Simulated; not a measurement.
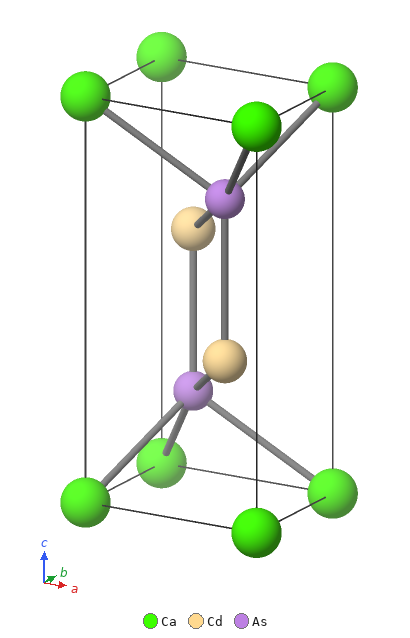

A ball-and-stick rendering, viewed slightly off an axis. The lines enclose the conventional unit cell; boundary atoms appear with their images. Cell: a = 4.45 Å, b = 4.45 Å, c = 7.23 Å, α = 90.00°, β = 90.00°, γ = 120.00°.

The model was built from a structure as deposited in the Crystallography Open Database. Earlier steps of the study may have refined or changed the cell and positions. The program was used for an electronic-structure calculation on it.

Notes on the structure:

The solid is CaCd2As2. The lattice is primitive hexagonal and the space group P-3m1 (No. 164). In terms of structure types, this is CaAl₂Si₂ type. With Z = 1, the cell contains 1 Ca, 2 Cd, 2 As. About every Ca there are six As in an octahedral arrangement at about 3.1 Å. Each Cd atom is coordinated by four As in a tetrahedral arrangement at about 2.7 to 2.9 Å. Each As atom has four Cd and three Ca (about 2.7 to 2.9 Å to Cd, 3.1 Å to Ca) around it. With all bonds counted the structure is a three-dimensional framework. Leaving out the bonds to Ca, what remains is CdAs layers parallel to (001).

Calculation details: unnamed code, DFT PBE, scalar-relativistic, plane waves, PAW; a 420 eV plane-wave basis, k-points on a 12×12×6 grid, Gaussian smearing of 0.01 eV, no spin polarisation.

How large a gap does the method give, if there is one?

A semiconductor at this level, with a gap of 0.21 eV, direct.

What charge does Bader's analysis assign to each element?

Ca +1.41 e; Cd +0.41 e; As -1.11 e.

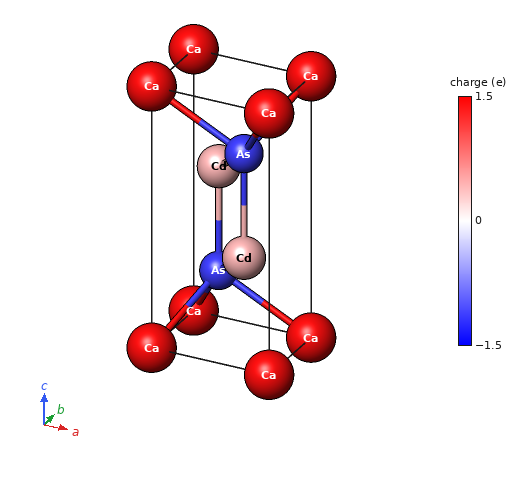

The atoms coloured by those charges. The run's cell of 5 atoms is drawn.

Is the structure in equilibrium?

Yes. All forces vanish to within 0.01 eV/Å. The pressure is 0.0 GPa, close to zero.

The PBE single point behind this (5 atoms in its input) took 5.7 min of wall time on one thread of Intel Xeon at 2.5 GHz (Skylake/Cascade Lake), with a peak memory of 1.2 GiB. Launch command: `dft run input.yaml --threads 1 --pin off --max-ram 2560MiB --backend cpu --events-out ev --progress --plain --runs-dir out`. The host was shared, and the program was a development build.
